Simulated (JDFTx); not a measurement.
# C (P6_3/mmc) in JDFTx: reference runs

Aim: a first look at C with PBE, on the cell as given.

The COD entry that gives the cell may itself be a prediction, so a difference from it is no test against experiment.

All numbers are computed with JDFTx 1.7.0 (patched build); they aren't measurements. Logs are shortened: lines on timing, memory, paths and dates and some standing lists are left out, and cuts for length are marked. The log counts tension as positive stress, the text compression.

## Step 1: Starting point

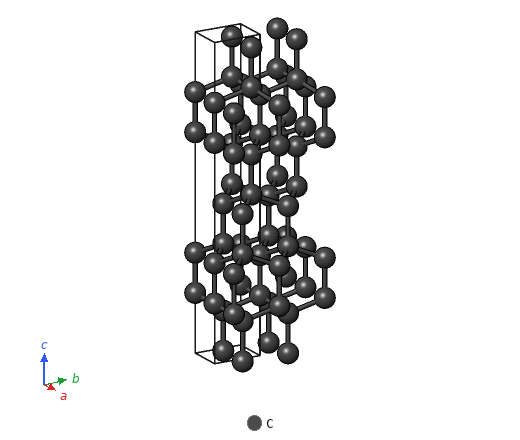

The structure, seen slightly off an axis (carbon dark grey).

This is a hexagonal form of diamond, not graphite.

## Step 2: Single point, PBE

Input file C.in:

```
lattice \
    4.7660782589    -2.3830391295     0.0000000000 \
    0.0000000000     4.1275448487     0.0000000000 \
    0.0000000000     0.0000000000    23.3488890780
coords-type Lattice
ion C      0.6666666667     0.3333333333     0.3541700000 1
ion C      0.3333333333     0.6666666667     0.8541700000 1
ion C      0.6666666667     0.3333333333     0.1458300000 1
ion C      0.3333333333     0.6666666667     0.6458300000 1
ion C      0.6666666667     0.3333333333     0.4791700000 1
ion C      0.3333333333     0.6666666667     0.9791700000 1
ion C      0.6666666667     0.3333333333     0.0208300000 1
ion C      0.3333333333     0.6666666667     0.5208300000 1
ion C      0.0000000000     0.0000000000     0.8125000000 1
ion C      0.0000000000     0.0000000000     0.3125000000 1
ion C      0.0000000000     0.0000000000     0.6875000000 1
ion C      0.0000000000     0.0000000000     0.1875000000 1

ion-species pseudo/C.upf
elec-cutoff 41 328
elec-ex-corr gga-PBE
kpoint-folding 12 12 3
elec-smearing Fermi 0.0018374661
elec-n-bands 32
electronic-SCF nIterations 100 energyDiffThreshold 1e-09
electronic-minimize nIterations 30 energyDiffThreshold 1e-7
converge-empty-states yes
forces-output-coords Cartesian

dump-name run.$VAR
dump End Ecomponents EigStats BandEigs Kpoints Forces Stress ElecDensity Dtot KEdensity
```

Potentials or basis: PseudoDojo-SR-PBE-0.5-standard.

Run with:

```console
jdftx -c 1 -i C.in -o C.out
```

Log:

```text
*************** JDFTx 1.7.0 (patched build) ***************

Input parsed successfully to the following command list (including defaults):
[... the input with its defaults ...]

---------- Setting up symmetries ----------

Found 24 point-group symmetries of the bravais lattice
Found 24 space-group symmetries with basis
Applied RMS atom displacement 2.24675e-10 bohrs to make symmetries exact.

---------- Initializing the Grid ----------
R =
[      4.76608     -2.38304            0  ]
[            0      4.12754            0  ]
[            0            0      23.3489  ]
unit cell volume = 459.324
G =
[    1.31831   0.761129         -0  ]
[          0    1.52226          0  ]
[          0         -0     0.2691  ]
Minimum fftbox size, Smin = [  40  40  192  ]
Chosen fftbox size, S = [  40  40  192  ]

---------- Initializing tighter grid for wavefunction operations ----------
R =
[      4.76608     -2.38304            0  ]
[            0      4.12754            0  ]
[            0            0      23.3489  ]
unit cell volume = 459.324
G =
[    1.31831   0.761129         -0  ]
[          0    1.52226          0  ]
[          0         -0     0.2691  ]
Minimum fftbox size, Smin = [  28  28  136  ]
Chosen fftbox size, S = [  28  28  140  ]

---------- Exchange Correlation functional ----------
Initalized PBE GGA exchange.
Initalized PBE GGA correlation.

---------- Setting up pseudopotentials ----------
Width of ionic core gaussian charges (only for fluid interactions / plotting) set to 0

Reading pseudopotential file 'pseudo/C.upf':
  'C' pseudopotential, 'PBE' functional
  Generated using ONCVPSP code by D. R. Hamann
  4 valence electrons, 2 orbitals, 4 projectors, 1001 radial grid points, with lMax = 1
    2S    l: 0   occupation:  2.0   eigenvalue: -0.505335
    2P    l: 1   occupation:  2.0   eigenvalue: -0.194238
  Core radius for overlap checks: 1.21 bohrs.

Initialized 1 species with 12 total atoms.

Folded 1 k-points by 12x12x3 to 432 k-points.

---------- Setting up k-points, bands, fillings ----------
Reduced to 38 k-points under symmetry.
Computing the number of bands and number of electrons
Calculating initial fillings.
nElectrons:  48.000000   nBands: 32   nStates: 38

----- Setting up reduced wavefunction bases (one per k-point) -----
average nbasis = 5760.049 , ideal nbasis = 5759.556

---------- Setting up ewald sum ----------
Optimum gaussian width for ewald sums = 2.034321 bohr.
Real space sum over 845 unit cells with max indices [  6  6  2  ]
Reciprocal space sum over 4719 terms with max indices [  5  5  19  ]

---------- Allocating electronic variables ----------
Initializing wave functions:  linear combination of atomic orbitals
C pseudo-atom occupations:   s ( 2 )  p ( 2 )
	FillingsUpdate:  mu: +0.525228795  nElectrons: 48.000000
LCAOMinimize: Iter:   0  F: -68.2958351042012026  |grad|_K:  1.477e-04  alpha:  1.000e+00
	FillingsUpdate:  mu: +0.524591304  nElectrons: 48.000000
LCAOMinimize: Iter:   1  F: -68.2967319028084461  |grad|_K:  4.870e-05  alpha:  9.026e-01  linmin: -3.725e-03  cgtest:  1.064e-02
	FillingsUpdate:  mu: +0.524459070  nElectrons: 48.000000
LCAOMinimize: Iter:   2  F: -68.2967735251160377  |grad|_K:  2.034e-06  alpha:  3.837e-01  linmin:  6.480e-03  cgtest: -1.087e-01
	FillingsUpdate:  mu: +0.524459948  nElectrons: 48.000000
LCAOMinimize: Iter:   3  F: -68.2967736238065868  |grad|_K:  5.198e-07  alpha:  5.243e-01  linmin: -6.745e-05  cgtest:  9.743e-03
	FillingsUpdate:  mu: +0.524459367  nElectrons: 48.000000
LCAOMinimize: Iter:   4  F: -68.2967736317250456  |grad|_K:  1.400e-07  alpha:  6.424e-01  linmin: -3.911e-05  cgtest: -8.397e-04
LCAOMinimize: Converged (|Delta F|<1.000000e-06 for 2 iters).

-------- Electronic minimization -----------
Will mix electronic density at each iteration.
	FillingsUpdate:  mu: +0.524459367  nElectrons: 48.000000
	FillingsUpdate:  mu: +0.514433605  nElectrons: 48.000000
SCF: Cycle:  0   F: -68.664412250882108   dF: -3.676e-01   |Residual|: 1.881e-01   |deigs|: 4.034e-02
	FillingsUpdate:  mu: +0.525778534  nElectrons: 48.000000
SCF: Cycle:  1   F: -68.670895914611080   dF: -6.484e-03   |Residual|: 9.608e-02   |deigs|: 7.803e-03
	FillingsUpdate:  mu: +0.537950870  nElectrons: 48.000000
SCF: Cycle:  2   F: -68.672876853623791   dF: -1.981e-03   |Residual|: 1.109e-02   |deigs|: 8.829e-03
	FillingsUpdate:  mu: +0.537239139  nElectrons: 48.000000
SCF: Cycle:  3   F: -68.672916214462887   dF: -3.936e-05   |Residual|: 4.398e-03   |deigs|: 7.282e-04
	FillingsUpdate:  mu: +0.537486400  nElectrons: 48.000000
SCF: Cycle:  4   F: -68.672921898843185   dF: -5.684e-06   |Residual|: 5.118e-04   |deigs|: 2.402e-04
	FillingsUpdate:  mu: +0.537529378  nElectrons: 48.000000
SCF: Cycle:  5   F: -68.672923328094299   dF: -1.429e-06   |Residual|: 2.006e-04   |deigs|: 1.450e-04
	FillingsUpdate:  mu: +0.537525349  nElectrons: 48.000000
SCF: Cycle:  6   F: -68.672923932690964   dF: -6.046e-07   |Residual|: 1.147e-04   |deigs|: 1.409e-04
	FillingsUpdate:  mu: +0.537541137  nElectrons: 48.000000
SCF: Cycle:  7   F: -68.672924217087086   dF: -2.844e-07   |Residual|: 3.633e-05   |deigs|: 1.345e-04
	FillingsUpdate:  mu: +0.537538444  nElectrons: 48.000000
SCF: Cycle:  8   F: -68.672924329341356   dF: -1.123e-07   |Residual|: 1.027e-05   |deigs|: 1.408e-04
	FillingsUpdate:  mu: +0.537537578  nElectrons: 48.000000
SCF: Cycle:  9   F: -68.672924388606660   dF: -5.927e-08   |Residual|: 1.169e-05   |deigs|: 1.348e-04
	FillingsUpdate:  mu: +0.537537477  nElectrons: 48.000000
SCF: Cycle: 10   F: -68.672924411048541   dF: -2.244e-08   |Residual|: 1.143e-05   |deigs|: 1.237e-04
	FillingsUpdate:  mu: +0.537537534  nElectrons: 48.000000
SCF: Cycle: 11   F: -68.672924422182049   dF: -1.113e-08   |Residual|: 1.617e-05   |deigs|: 1.116e-04
	FillingsUpdate:  mu: +0.537536786  nElectrons: 48.000000
SCF: Cycle: 12   F: -68.672924427933609   dF: -5.752e-09   |Residual|: 1.005e-05   |deigs|: 1.065e-04
	FillingsUpdate:  mu: +0.537536676  nElectrons: 48.000000
SCF: Cycle: 13   F: -68.672924430262498   dF: -2.329e-09   |Residual|: 1.040e-05   |deigs|: 9.751e-05
	FillingsUpdate:  mu: +0.537536425  nElectrons: 48.000000
SCF: Cycle: 14   F: -68.672924431351007   dF: -1.089e-09   |Residual|: 1.061e-05   |deigs|: 8.828e-05
	FillingsUpdate:  mu: +0.537536001  nElectrons: 48.000000
SCF: Cycle: 15   F: -68.672924431933254   dF: -5.822e-10   |Residual|: 1.594e-05   |deigs|: 8.951e-05
	FillingsUpdate:  mu: +0.537535965  nElectrons: 48.000000
SCF: Cycle: 16   F: -68.672924432156293   dF: -2.230e-10   |Residual|: 1.435e-05   |deigs|: 8.243e-05
SCF: Converged (|Delta E|<1.000000e-09 for 2 iters).

Setting wave functions to eigenvectors of Hamiltonian
Converging empty states (this may take a while):
EmptyStates: None of the convergence criteria satisfied.
|deigs|: 1.686e-03

# Stress tensor in Cartesian coordinates [Eh/a0^3]:
[  1.96766e-05            0            0  ]
[            0  1.96766e-05            0  ]
[            0            0 -0.000258117  ]

# Ionic positions in lattice coordinates:
ion C   0.666666666666667   0.333333333333333   0.354170000000000 1
ion C   0.333333333333333   0.666666666666667   0.854170000000000 1
ion C   0.666666666666667   0.333333333333333   0.145830000000000 1
ion C   0.333333333333333   0.666666666666667   0.645830000000000 1
ion C   0.666666666666667   0.333333333333333   0.479170000000000 1
ion C   0.333333333333333   0.666666666666667   0.979170000000000 1
ion C   0.666666666666667   0.333333333333333   0.020830000000000 1
ion C   0.333333333333333   0.666666666666667   0.520830000000000 1
ion C   0.000000000000000  -0.000000000000000   0.812500000000000 1
ion C  -0.000000000000000   0.000000000000000   0.312500000000000 1
ion C   0.000000000000000  -0.000000000000000   0.687500000000000 1
ion C  -0.000000000000000   0.000000000000000   0.187500000000000 1

# Forces in Cartesian coordinates:
force C   0.000000000000000   0.000000000000000   0.006038037238070 1
force C   0.000000000000000  -0.000000000000000   0.006038037238070 1
force C  -0.000000000000000  -0.000000000000000  -0.006038037238070 1
force C   0.000000000000000   0.000000000000000  -0.006038037238070 1
force C  -0.000000000000000  -0.000000000000000  -0.000518841372374 1
force C   0.000000000000000   0.000000000000000  -0.000518841372374 1
force C   0.000000000000000  -0.000000000000000   0.000518841372374 1
force C  -0.000000000000000   0.000000000000000   0.000518841372374 1
force C  -0.000000000000000  -0.000000000000000   0.006416911064920 1
force C   0.000000000000000  -0.000000000000000   0.006416911064920 1
force C   0.000000000000000  -0.000000000000000  -0.006416911064920 1
force C   0.000000000000000  -0.000000000000000  -0.006416911064920 1

# Energy components:
   Eewald =      -76.6856351703163739
       EH =        5.8294192424128601
     Eloc =      -22.7700650990930598
      Enl =       -3.3969099343794431
      Exc =      -26.0410755915562220
 Exc_core =        3.5510152377494264
       KE =       50.8403268830265489
-------------------------------------
     Etot =      -68.6729244321562646
       TS =        0.0000000000000290
-------------------------------------
        F =      -68.6729244321562931

IonicMinimize: Iter:   0  F: -68.672924432156293  |grad|_K:  2.942e-03
IonicMinimize: None of the convergence criteria satisfied after 0 iterations.

#--- Lowdin population analysis ---
# oxidation-state C +0.020 +0.020 +0.020 +0.020 +0.015 +0.015 +0.015 +0.015 +0.009 +0.009 +0.009 +0.009

Dumping 'run.eigStats' ...
	eMin: -0.299128 at state 0 ( [ +0.000000 +0.000000 +0.000000 ] spin 0 )
	HOMO: +0.494297 at state 0 ( [ +0.000000 +0.000000 +0.000000 ] spin 0 )
	mu  : +0.537536
	LUMO: +0.657261 at state 8 ( [ +0.000000 +0.333333 +0.000000 ] spin 0 )
	eMax: +0.907041 at state 37 ( [ +0.333333 +0.333333 +0.333333 ] spin 0 )
	HOMO-LUMO gap: +0.162964
	Optical gap  : +0.196087 at state 0 ( [ +0.000000 +0.000000 +0.000000 ] spin 0 )
WARNING: the last solve of the electrons (or of bands or displaced states from it) ended unconverged.
Done!
[note: mu as printed may lie anywhere between the filled and the empty levels]
```

It took 6.2 min on 1 thread of Arm Neoverse V2, shared host; peak memory 0.54 GiB.

What came out:

| Quantity | Value |
| --- | --- |
| Free energy | -1868.6855 eV |
| Pressure | 2.1 GPa |
| Largest force | 0.330 eV/Å |
| Band gap on the k mesh | 4.43 eV, indirect (least direct gap 5.34 eV) |

Forces on the atoms (eV/Å):
```
C    0.000  0.000  0.310
C    0.000  0.000  0.310
C    0.000  0.000 -0.310
C    0.000  0.000 -0.310
C    0.000  0.000 -0.027
C    0.000  0.000 -0.027
C    0.000  0.000  0.027
C    0.000  0.000  0.027
C    0.000  0.000  0.330
C    0.000  0.000  0.330
C    0.000  0.000 -0.330
C    0.000  0.000 -0.330
```

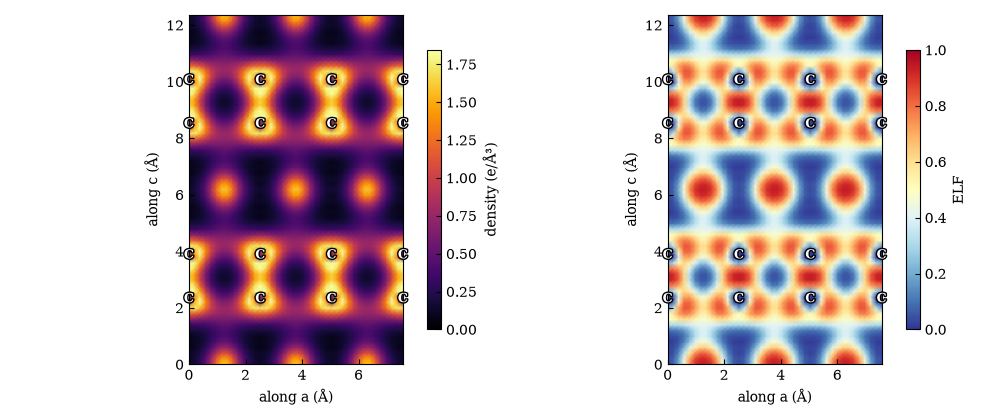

Density (left) and ELF (right) in the ac plane at y = 0.000 (fractional), which holds C. Only atoms in the plane are labelled. Both are smooth pseudo-fields of the valence electrons: close to the nuclei they are not physical.

Maxima of ELF: 0.94 on the C–C line, 0.7 Å from C.

Caveat: the empty levels aren't tightly converged; an odd mesh through Γ misses points on the zone boundary, where band edges often lie.
